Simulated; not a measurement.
# Run report: Al$_{2}$Ru, geometry relaxation

The run: geometry relaxation of Al$_{2}$Ru (6 atoms in the cell). Method and program: DFT r2SCAN, scalar-relativistic, plane waves, PAW, no spin polarisation.

The structure derives from a Materials Project entry. It belongs to a series of runs on one base structure; here: equal strain along all axes, cell held, atoms relaxed: -1.0 %.

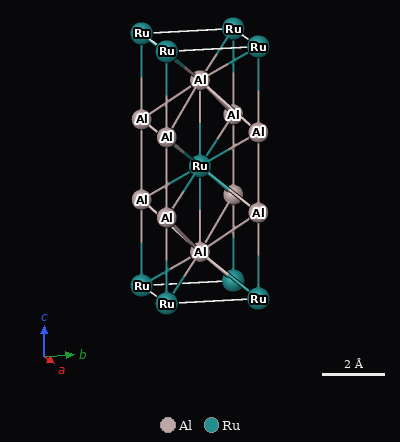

**Figure 1.** The input geometry (ball-and-stick view of the cell of the calculation, seen slightly off an axis).

Results in brief:

| quantity | value |
| --- | --- |
| outcome | converged |
| space group (tolerance 0.01 Å) | I4/mmm (139) |
| electrons treated | 44 |
| free energy | −13947.5041 eV |
| Fermi energy | 14.645 eV |
| gap on the k-point mesh | none (metallic) |
| pressure | 5.90 GPa |
| final volume | 79.86 Å³ |
| largest force (length of the vector) at the end | 0.006 eV/Å |
| final cell | a = 3.091 Å, b = 3.091 Å, c = 8.361 Å, α = 90.00°, β = 90.00°, γ = 90.00° |
| hardware | 1 thread of Intel Xeon @ 2.90GHz (Ice Lake), 32 GiB of memory available, shared host |
| wall time | 63 s |
| peak memory | 0.76 GiB |

The program warns: the SCF threshold is looser than advised for the printed stress. The cell is under a pressure of 5.9 GPa at this level, so it is not at its volume of zero pressure.

Input file:
```yaml
crystal:
  lattice:
    - [3.090602305, 0.0, 0.0]
    - [0.0, 3.090602305, 0.0]
    - [0.0, 0.0, 8.3605335709]
  atoms:
    - { symbol: Al, position: [0.5, 0.5, 0.1590940356] }
    - { symbol: Al, position: [0.0, 0.0, 0.3409059644] }
    - { symbol: Al, position: [0.0, 0.0, 0.6590940356] }
    - { symbol: Al, position: [0.5, 0.5, 0.8409059644] }
    - { symbol: Ru, position: [0.0, 0.0, 0.0] }
    - { symbol: Ru, position: [0.5, 0.5, 0.5] }
basis:
  ecutwfc: 500
kpoints:
  mp_grid: { grid: [12, 12, 4] }
hamiltonian:
  xc: r2scan
scf:
  occupations: { method: gaussian, width: 0.1 }
output:
  forces: true
  stress: true
  eigenvalues: true
  write_density: true
  write_potential: true
  elf: true
  volumetric_format: npy
relax:
  adjacent_minimum: "off"
  f_tol: 0.008
  max_steps: 40
```

Launched with:
```bash
dft run input.yaml --threads 1 --pin off --max-ram 2560MiB --backend cpu --events-out ev --progress --plain --runs-dir out
```

Output:
```
Warning: output.stress: scf.convergence.dr2_threshold = 6.4e-8 eV (the default of a walk held to its f_tol) is looser than the 6e-10 eV advised for a printed stress (1e-10 eV for each atom of the cell: 6). What an SCF threshold leaves in a stress goes as its square root, and in the free energy as the threshold itself, and one threshold admits the most on a small cell: of the crystals measured, under no hybrid functional and no lock of the moments, on runs that ended without the residual-converged pass, on stresses that held no estimate of that error, the worst erred by over 100 MPa in a component at 1e-7 eV an atom and by under 5 at 1e-10. Every solve of this run answers to scf.convergence.dr2_threshold, and the tensor of one is reported: a single SCF on the reported geometry and on this run's grids (its basis.xc_grid and basis.ecutrho_ratio typed), with scf.convergence.dr2_threshold at 6e-10 eV or tighter, prints it and tightens no other solve. Else set scf.convergence.dr2_threshold to 6e-10 eV or tighter. The threshold is an SCF's pass mark: one that does not reach it within its budget of iterations ends unconverged, or closes short of it on a stop that the run arms, and scf.convergence.dr2_threshold's page says what that costs each kind of run
Engine: dft, x86_64-unknown-linux-gnu
Pseudopotentials: kind: paw
Pseudopotential: Al, paw, valence charge 3, recommended cutoff 500 eV (meta_gga), Al.paw
Pseudopotential: Ru, paw, valence charge 16, recommended cutoff 500 eV (meta_gga), Ru.paw
Functional definition: r2SCAN
  parameter k0 = 0.174
  parameter k1 = 0.065
  parameter a1 = 4.9479
  exchange = r2scan_x(k0 = k0, k1 = k1, a1 = a1)
  correlation = r2scan_c
Crystal: 6 atoms, lattice volume = 79.858 Å³
Basis set: ecut = 500 eV, 2039 PW (Γ), exchange–correlation on 96×96×256 points (64 copies of the dense FFT grid, shifted against one another)
Bands: 28, of which v1, the nominal top of the filled ones, is band 22 counted from 1 (21 counted from 0)
Symmetry: 32 space group operations
Space group: I4/mmm (ITA 139), of the structure as read, at distance tolerance 4.3e-5 Å
k-points: 84 of 576
Non-local potential: Al, projectors of the file, l = 0: 2, l = 1: 2, l = 2: 1
Non-local potential: Ru, projectors of the file, l = 0: 3, l = 1: 2, l = 2: 2, l = 3: 1
PAW form: soft (Blöchl's): semilocal exchange-correlation on the pseudo side does not see the compensation charge
PAW frozen core: Al, regenerated for the run's functional (the file was generated under x = pbe(κ = 0.804, μ = 0.2195149727645171), c = pbe(β = 0.06672455060314922))
PAW frozen core: Ru, regenerated for the run's functional (the file was generated under x = pbe(κ = 0.804, μ = 0.2195149727645171), c = pbe(β = 0.06672455060314922))
PAW one-centre angular grid: Al, 302 points (default); XC on 160 Gauss nodes
PAW one-centre angular grid: Ru, 590 points (default); XC on 160 Gauss nodes
Initial density: superposition of atomic densities (neutral atoms: chi_scale 0, normalization atom), corrected by the library's trained network
Initial wavefunctions: pseudopotential atomic-orbital guess
Functional: x = r2scan, c = r2scan; τ floored in thin density (d = 2e-4 eV/Å³)
SCF iter   1: F=—  HF=-13947.456335 eV  |F-HF|=—  |Δ(HF+E_count)|=         —  Δρ=8.80e-3  dr2=3.31e-2  dr2_τ=7.79e-2  ethr=1.77e-3  ⟨swp⟩=6.7  Hψ=11044  notcnv=0
preconditioner: auto → Resta (q_TF=auto, 2.470 Å⁻¹)  ε∞=10.2  [insulator: Δε(μ)=0.219 eV  Ē_g=7.247 eV  σ=0.100 eV  W_gap=0.57  n_scr=18 (ndim 8)  ℏωp=22.0 eV  f_vac=0.000  D(μ)=0.24/eV (n_scr^D=0)  ε∞_Penn≈10.2]
SCF iter   2: F=—  HF=-13947.505891 eV  |F-HF|=—  |Δ(HF+E_count)|=   4.96e-2  Δρ=4.86e-3  dr2=1.22e-2  dr2_τ=3.33e-4  ethr=7.53e-5  ⟨swp⟩=2.0  Hψ=4578  notcnv=0  defer=126
SCF iter   3: F=—  HF=-13947.503907 eV  |F-HF|=—  |Δ(HF+E_count)|=   1.98e-3  Δρ=2.04e-3  dr2=3.89e-3  dr2_τ=5.96e-4  ethr=2.77e-5  ⟨swp⟩=2.4  Hψ=3661  notcnv=0  defer=126
SCF iter   4: F=—  HF=-13947.503214 eV  |F-HF|=—  |Δ(HF+E_count)|=   6.93e-4  Δρ=4.59e-4  dr2=9.56e-5  dr2_τ=1.40e-5  ethr=8.84e-6  ⟨swp⟩=2.3  Hψ=3525  notcnv=0  defer=126
SCF iter   5: F=—  HF=-13947.503198 eV  |F-HF|=—  |Δ(HF+E_count)|=   1.59e-5  Δρ=1.15e-4  dr2=1.05e-5  dr2_τ=5.87e-7  ethr=2.17e-7  ⟨swp⟩=2.6  Hψ=4132  notcnv=0  defer=126
SCF iter   6: F=-13947.503195 eV  HF=-13947.503195 eV  |F-HF|=7.41e-8  |Δ(HF+E_count)|=   2.93e-6  Δρ=2.16e-5  dr2=3.19e-7  dr2_τ=1.64e-8  ethr=3.64e-9  ⟨swp⟩=12.7  Hψ=17874  notcnv=0
SCF 1 converged in 6 iterations: F = -13947.503195 eV  dr2 = 3.19e-7
  Residual-converged pass: ⟨swp⟩=1.1  Hψ=2694  notcnv=0  max |occ|·‖R‖ = 7.1e-9 eV (tolerance 1.0e-8 eV)  dr2=3.19e-7  dr2_τ=1.64e-8  dr2_onsite=3.18e-8  max |Δocc| = 3.8e-10
  greatest PAW one-centre occupation: 0.997 electrons in one spin orbital (limit 2), on the Ru atom at site 5 (counted from 0), in its partial waves of l = 1
relax step   1: F+E_penalty+E_count = -13947.50319528 eV  Δ(F+E_penalty+E_count) = +0.000e0 eV  max|allowed force component| = 9.885e-2 eV/Å  Δτ_max = 0.0000 Å  (6 SCF iters, dr2 threshold 1.60e-6 eV, accepted)
Initial density: handed on by an earlier stage of this run
Initial wavefunctions: those handed on with the density
iter 1 solved again at ethr=7.21e-7 eV; its pass at ethr=3.10e-3 eV (dr2=3.17e-4 eV) is discarded
SCF iter   1: F=—  HF=-13947.504106 eV  |F-HF|=—  |Δ(HF+E_count)|=         —  Δρ=4.29e-4  dr2=3.01e-4  dr2_τ=2.18e-5  ethr=7.21e-7  ⟨swp⟩=1.7  Hψ=6966  notcnv=0  defer=119
preconditioner: auto → Resta (q_TF=auto, 2.470 Å⁻¹)  ε∞=10.2  [insulator: Δε(μ)=0.202 eV  Ē_g=7.239 eV  σ=0.100 eV  W_gap=0.53  n_scr=18 (ndim 8)  ℏωp=22.0 eV  f_vac=0.000  D(μ)=0.24/eV (n_scr^D=0)  ε∞_Penn≈10.2]
SCF iter   2: F=—  HF=-13947.504078 eV  |F-HF|=—  |Δ(HF+E_count)|=   2.83e-5  Δρ=2.05e-4  dr2=4.43e-5  dr2_τ=7.13e-6  ethr=6.85e-7  ⟨swp⟩=2.2  Hψ=2967  notcnv=0  defer=119
SCF iter   3: F=—  HF=-13947.504070 eV  |F-HF|=—  |Δ(HF+E_count)|=   7.96e-6  Δρ=9.23e-5  dr2=1.54e-5  dr2_τ=5.26e-7  ethr=1.01e-7  ⟨swp⟩=2.2  Hψ=3311  notcnv=0  defer=119
SCF iter   4: F=-13947.504066 eV  HF=-13947.504066 eV  |F-HF|=4.58e-8  |Δ(HF+E_count)|=   4.07e-6  Δρ=1.51e-5  dr2=1.40e-7  dr2_τ=3.52e-9  ethr=1.39e-9  ⟨swp⟩=10.8  Hψ=16638  notcnv=0
SCF 2 converged in 4 iterations: F = -13947.504066 eV  dr2 = 1.40e-7
relax step   2: F+E_penalty+E_count = -13947.50406552 eV  Δ(F+E_penalty+E_count) = -8.702e-4 eV  max|allowed force component| = 6.359e-3 eV/Å  Δτ_max = 0.0047 Å  (4 SCF iters, dr2 threshold 6.11e-7 eV, accepted)
iter 1 solved again at ethr=3.17e-10 eV; its pass at ethr=3.10e-3 eV (dr2=1.40e-7 eV) is discarded
SCF iter   1: F=—  HF=-13947.504066 eV  |F-HF|=—  |Δ(HF+E_count)|=         —  Δρ=1.51e-5  dr2=1.40e-7  dr2_τ=3.52e-9  ethr=3.17e-10  ⟨swp⟩=1.0  Hψ=6720  notcnv=0
preconditioner: auto → Resta (q_TF=auto, 2.470 Å⁻¹)  ε∞=10.2  [insulator: Δε(μ)=0.198 eV  Ē_g=7.240 eV  σ=0.100 eV  W_gap=0.52  n_scr=18 (ndim 8)  ℏωp=22.0 eV  f_vac=0.000  D(μ)=0.24/eV (n_scr^D=0)  ε∞_Penn≈10.2]
SCF iter   2: F=-13947.504066 eV  HF=-13947.504066 eV  |F-HF|=2.08e-8  |Δ(HF+E_count)|=   1.53e-9  Δρ=8.31e-6  dr2=5.19e-8  dr2_τ=1.45e-9  ethr=1.45e-10  ⟨swp⟩=6.0  Hψ=13438  notcnv=0
SCF 3 converged in 2 iterations: F = -13947.504066 eV  dr2 = 5.19e-8
relax step   3: F+E_penalty+E_count = -13947.50406554 eV  Δ(F+E_penalty+E_count) = -2.344e-8 eV  max|allowed force component| = 6.384e-3 eV/Å  Δτ_max = 0.0000 Å  (2 SCF iters, accepted)
iter 1 solved again at ethr=1.18e-10 eV; its pass at ethr=3.10e-3 eV (dr2=5.19e-8 eV) is discarded
SCF iter   1: F=—  HF=-13947.504066 eV  |F-HF|=—  |Δ(HF+E_count)|=         —  Δρ=8.31e-6  dr2=5.19e-8  dr2_τ=1.45e-9  ethr=1.18e-10  ⟨swp⟩=1.0  Hψ=9202  notcnv=0
preconditioner: auto → Resta (q_TF=auto, 2.470 Å⁻¹)  ε∞=10.2  [insulator: Δε(μ)=0.198 eV  Ē_g=7.240 eV  σ=0.100 eV  W_gap=0.51  n_scr=18 (ndim 8)  ℏωp=22.0 eV  f_vac=0.000  D(μ)=0.24/eV (n_scr^D=0)  ε∞_Penn≈10.2]
SCF iter   2: F=-13947.504066 eV  HF=-13947.504066 eV  |F-HF|=8.13e-9  |Δ(HF+E_count)|=   2.80e-9  Δρ=4.82e-6  dr2=1.96e-8  dr2_τ=3.33e-10  ethr=1.18e-10  ⟨swp⟩=6.9  Hψ=11849  notcnv=0
SCF 4 converged in 2 iterations: F = -13947.504066 eV  dr2 = 1.96e-8
```

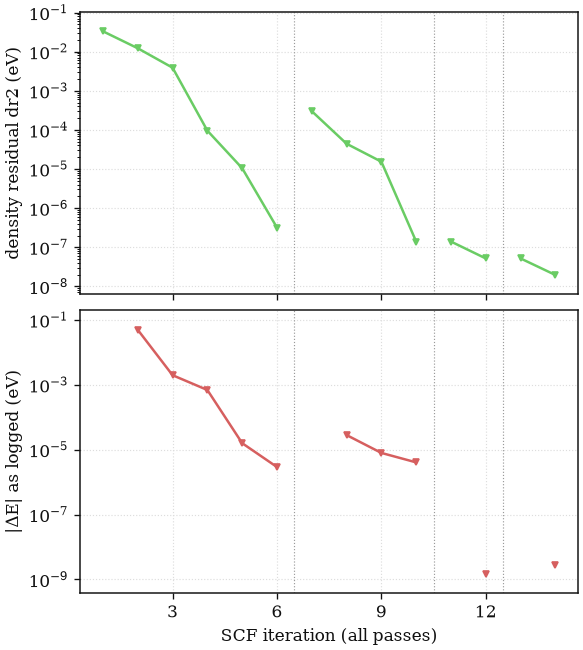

**Figure 2.** Convergence of the self-consistent field: density residual dr2 and size of the energy change against the SCF iteration. Dotted lines part the SCF passes that the log prints in full.

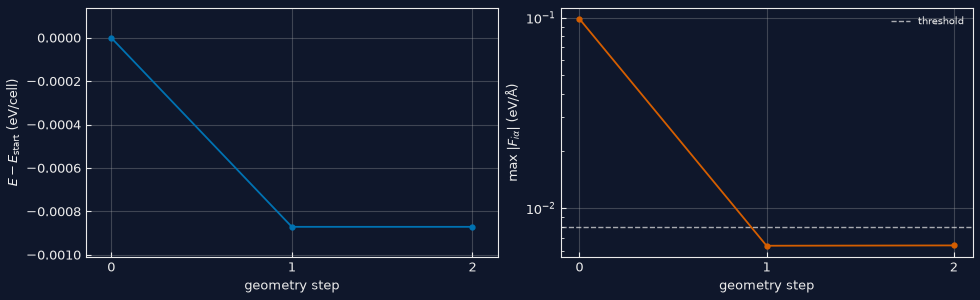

**Figure 3.** Progress of the relaxation, step by step (the first geometry is step 0 here and step 1 in the log). The largest moves, 0.005 Å, are those of Al1, Al2, Al3 and Al4. Ru stays in place. The cell stays as it was. Distances before and after: Al1–Al4 2.660 → 2.670 Å, Al1–Al2 2.662 → 2.657 Å, Al1–Ru6 2.850 → 2.845 Å. The space group stays I4/mmm (No. 139). The energy falls by 0.9 meV per cell of the calculation in 2 geometry steps. The largest force component goes from 0.099 to 0.0064 eV/Å. (Atoms are counted from 1 in the order of the input.)

```
SCF converged after 2 iterations
Free energy (F): -13947.504066 eV
Harris-Foulkes:  -13947.504066 eV  (|F-HF|=8.13e-9)
Internal energy: -13947.502855 eV  (E = F + TS)
E sigma→0 (E₀):  -13947.503460 eV
Entropy (-TS):   -0.001211 eV (-0.202 meV/atom)
Fermi energy:    14.645227 eV
--- Per-component energies (eV) ---
  E_band       = -303.682317
  E_kinetic    = 1137.754995
  E_local      = -4231.689809  (includes V_loc(G=0)·N_el)
  E_nonlocal   = 725.420298
  E_hartree    = 1582.079954
  E_xc         = -523.084279
  E_vxc        = -670.160219  (∫ρ·V_xc dr)
  E_paw        = -8852.405177  (= ΣΔE_a)
  E_vpaw       = -472.844638  (= ΣTr[D̂ρ^β])
  E_aug_tail   = 0.000172  (compensation charges beyond the density's cutoff)
  E_vtau       = 43.675402  (kinetic-family band-sum trace: ∫τ·v_τ [+ j·A + Jᵃ·Aᵃ] dr)
  E_ewald      = -3784.716665
  E_core_change = -0.862343  (= ΣΔE_core)
  E_smearing   = -0.001211  (= −TS)
  E_closure    = -0.000000  (closes the sum)
  Σ components = -13947.504066   (vs F -13947.504066, Δ=0.00e0)
--- Forces (eV/Å), atoms counted from 1 ---
  atom   1  Al     0.00000000     0.00000000    -0.00640921
  atom   2  Al     0.00000000     0.00000000     0.00640921
  atom   3  Al     0.00000000     0.00000000    -0.00640921
  atom   4  Al     0.00000000     0.00000000     0.00640921
  atom   5  Ru    -0.00000000    -0.00000000     0.00000000
  atom   6  Ru    -0.00000000     0.00000000     0.00000000
  max |Σ_I F_I| component: 5.42e-19 eV/Å
--- Stress (GPa, compression-positive) ---
        5.979057       0.000000       0.000000
       -0.000000       5.979057       0.000000
        0.000000       0.000000       5.735971
  P = ⅓ Tr σ = 5.8980 GPa (58.980 kbar)
--- Band table (eV; the first three rows and the last of 84) ---
  k-point 0: bands = ["-60.2508", "-60.2507", "-29.4878", "-29.4878", "-29.4877", "-29.4877", "-29.4301", "-29.4268", "2.8238", "4.7871", "5.5356", "8.6745", "10.3160", "10.5099", "11.7167", "12.3489", "12.3489", "12.5104", "12.8127", "12.8127", "13.4386", "13.4662", "17.2483", "18.0371", "18.0371", "19.2704", "21.1033", "21.2091"]
  k-point 1: bands = ["-60.2508", "-60.2507", "-29.4878", "-29.4878", "-29.4877", "-29.4877", "-29.4296", "-29.4273", "2.9766", "4.1299", "6.3442", "8.3266", "10.3431", "10.4801", "11.7966", "12.3336", "12.4083", "12.4083", "12.7345", "12.7345", "13.4427", "13.4622", "17.8121", "18.3011", "18.3011", "19.4733", "20.0562", "20.0562"]
  k-point 2: bands = ["-60.2508", "-60.2508", "-29.4877", "-29.4877", "-29.4877", "-29.4877", "-29.4284", "-29.4284", "3.4250", "3.4250", "7.4415", "7.4415", "10.4102", "10.4102", "12.0230", "12.0230", "12.5622", "12.5622", "12.5622", "12.5622", "13.4524", "13.4524", "19.0213", "19.0213", "19.0213", "19.0213", "19.1507", "19.1507"]
  k-point 83: bands = ["-60.2283", "-60.2283", "-29.6304", "-29.6304", "-29.6304", "-29.6304", "-29.3945", "-29.3945", "7.5716", "7.5716", "9.4210", "9.4210", "9.4210", "9.4210", "10.9429", "10.9429", "12.6476", "12.6476", "12.6476", "12.6476", "14.0844", "14.0844", "15.0502", "15.0502", "16.1913", "16.1913", "18.2050", "18.2050"]
--- Relaxed structure (3 steps of the walk, 3 accepted, 0 SCFs on fresh bases) ---
  F+E_penalty+E_count = -13947.50406554 eV   max|allowed force component| = 6.384e-3 eV/Å
  atoms:
    - { symbol: Al, position: [0.5, 0.5, 0.1596583801097337] }
    - { symbol: Al, position: [-1.0142526578464989e-38, -2.0285053156929983e-38, 0.34034161989026634] }
    - { symbol: Al, position: [-7.099768604925493e-38, -2.0285053156929983e-38, 0.6596583801097338] }
    - { symbol: Al, position: [0.5, 0.5, 0.8403416198902663] }
    - { symbol: Ru, position: [5.071263289232496e-38, -2.0285053156929983e-38, 0.0] }
    - { symbol: Ru, position: [0.5, 0.5, 0.5] }
```

Trajectory as extended XYZ (Å, eV, eV/Å), 3 frames, from step=1 to step=3:
```
6
Lattice="3.0906 0.0000 0.0000 0.0000 3.0906 0.0000 0.0000 0.0000 8.3605" Properties=species:S:1:pos:R:3:forces:R:3 step=1 energy=-13947.50319
Al    1.5453    1.5453    1.3301    0.0000   0.0000   0.0989
Al    0.0000    0.0000    2.8502    0.0000   0.0000  -0.0989
Al    0.0000    0.0000    5.5104    0.0000   0.0000   0.0989
Al    1.5453    1.5453    7.0304    0.0000   0.0000  -0.0989
Ru    0.0000    0.0000    0.0000    0.0000   0.0000   0.0000
Ru    1.5453    1.5453    4.1803    0.0000   0.0000   0.0000
6
Lattice="3.0906 0.0000 0.0000 0.0000 3.0906 0.0000 0.0000 0.0000 8.3605" Properties=species:S:1:pos:R:3:forces:R:3 step=2 energy=-13947.50407
Al    1.5453    1.5453    1.3348    0.0000   0.0000  -0.0064
Al    0.0000    0.0000    2.8454    0.0000   0.0000   0.0064
Al    0.0000    0.0000    5.5151    0.0000   0.0000  -0.0064
Al    1.5453    1.5453    7.0257    0.0000   0.0000   0.0064
Ru    0.0000    0.0000    0.0000    0.0000   0.0000   0.0000
Ru    1.5453    1.5453    4.1803    0.0000   0.0000   0.0000
6
Lattice="3.0906 0.0000 0.0000 0.0000 3.0906 0.0000 0.0000 0.0000 8.3605" Properties=species:S:1:pos:R:3:forces:R:3 step=3 energy=-13947.50407
Al    1.5453    1.5453    1.3348    0.0000   0.0000  -0.0064
Al    0.0000    0.0000    2.8454    0.0000   0.0000   0.0064
Al    0.0000    0.0000    5.5151    0.0000   0.0000  -0.0064
Al    1.5453    1.5453    7.0257    0.0000   0.0000   0.0064
Ru    0.0000    0.0000    0.0000    0.0000   0.0000   0.0000
Ru    1.5453    1.5453    4.1803    0.0000   0.0000   0.0000
```

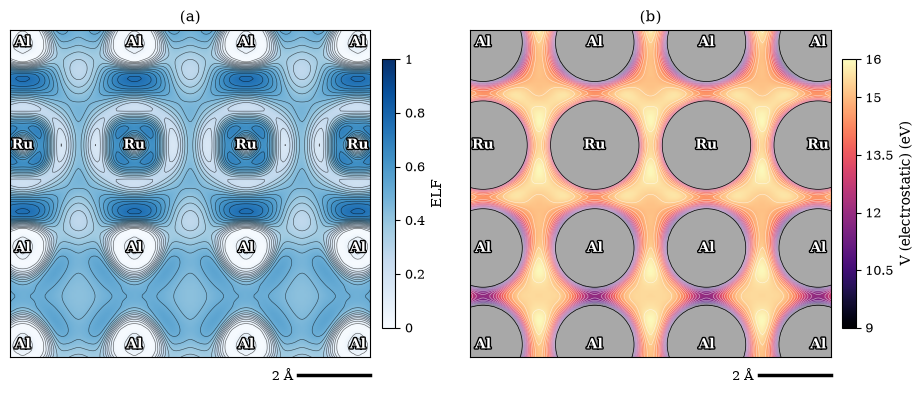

**Figure 4.** (a) electron localisation function; (b) electrostatic potential energy of an electron on the (010) plane of the conventional cell. Grey discs, where drawn, cover atomic cores. Al–Al (2.67 Å): the ELF is about 0.50 at the midpoint (no shared electron pair). Al–Ru (2.85 Å): the ELF is about 0.50 at the midpoint (no localised pair between them). The strong features right at Ru lie inside the PAW spheres (semicore, d or f shells) and say nothing about bonding. Outside the cores the potential energy rises away from the atoms and is highest about 1.7 Å from the nearest atoms; outside the discs it spans about 7 eV, and its zero is arbitrary. In a PAW calculation such maps are meaningful between the atoms, not at the nuclei.

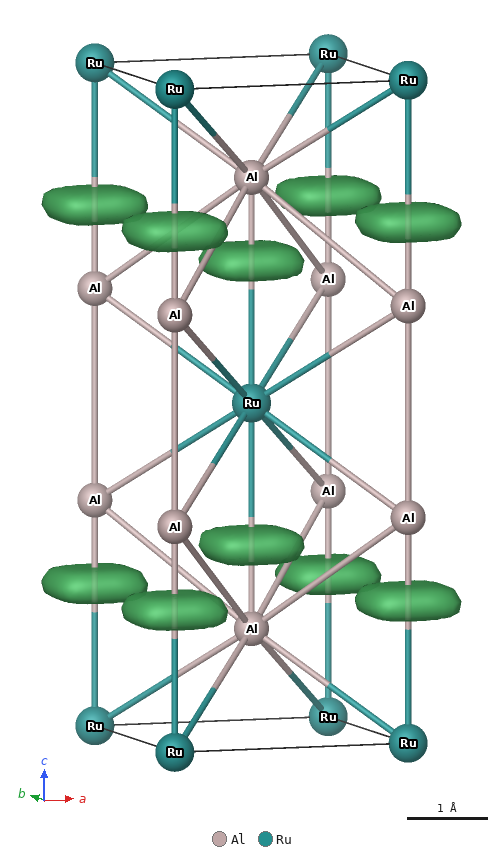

**Figure 5.** Isosurface of the electron localisation function at 0.65 (green), seen slightly off an axis. Only the valence region is drawn (cores and ρ < 0.01 e/Å³ removed). Sticks mark near contacts. The outline is the cell set on symmetry axes. Profiles from the grid: Al–Ru (2.56 Å): the ELF is about 0.40 at the midpoint (no localised pair between them). Al–Al (2.66 Å): the ELF is about 0.55 at the midpoint; no localised pair between them.
